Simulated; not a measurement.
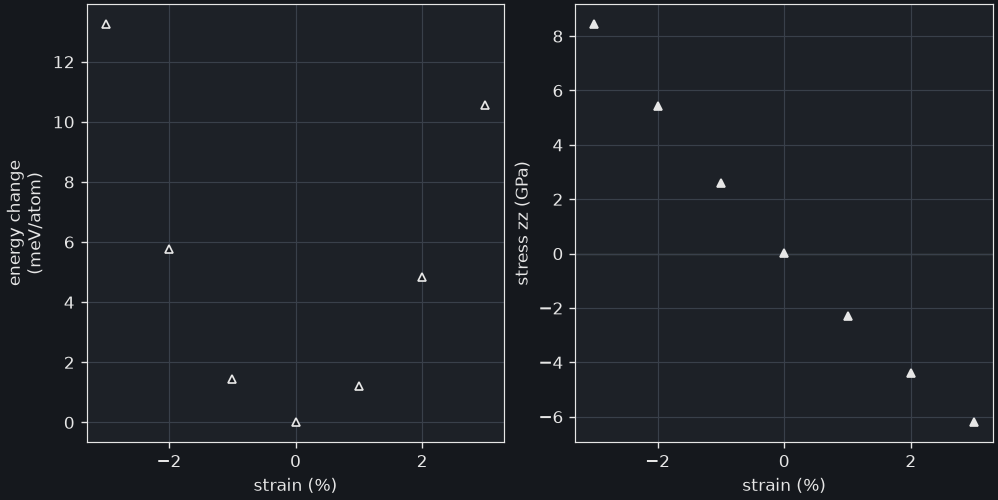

Computed with an electronic-structure code: energy, stress and cell of a relaxed crystal along a series of strains, atoms and what the cell freedom names relaxed within the symmetry; stress is positive in compression; plane waves with PAW datasets, Γ-centred k mesh; energies extrapolated to zero smearing. Level: PBEsol, no spin polarisation.

- wave cutoff: 420 eV
- k mesh: 10×10×6
- occupations: Gaussian
- smearing width: 0.1 eV
- strain kind: stretch along c with a and b held
- cell freedom: cell held, only c stretched

Cell as given: a = 3.600 Å, b = 3.600 Å, c = 7.996 Å, α = 90.00°, β = 90.00°, γ = 90.00°; 6 atoms.

Caption: Energy change and stress zz against strain for ZrGeS, space group P4/nmm (No. 129).

The energy rises on both sides of the starting structure, which is therefore a minimum along this path. The energy change is 13.25 meV/atom at strain −3 % and 10.55 meV/atom at 3 %; the lowest computed point is at strain 0 % (0.00 meV/atom), in a single well. The stress zz falls from 8.44 GPa at strain −3 % to −6.21 GPa at 3 %, and changes sign near 0 %. The solid is metallic at every point.

Wall-clock times with 6 atoms in the input: PBEsol single point, 21 s on one thread of Arm Neoverse V2; PBEsol relaxation (6 runs), 54 to 79 s each on one thread of Intel Xeon Platinum 8259CL (Skylake/Cascade Lake). This isn't a like-for-like benchmark. The hosts were shared, so the times are rough. The program was a development build.
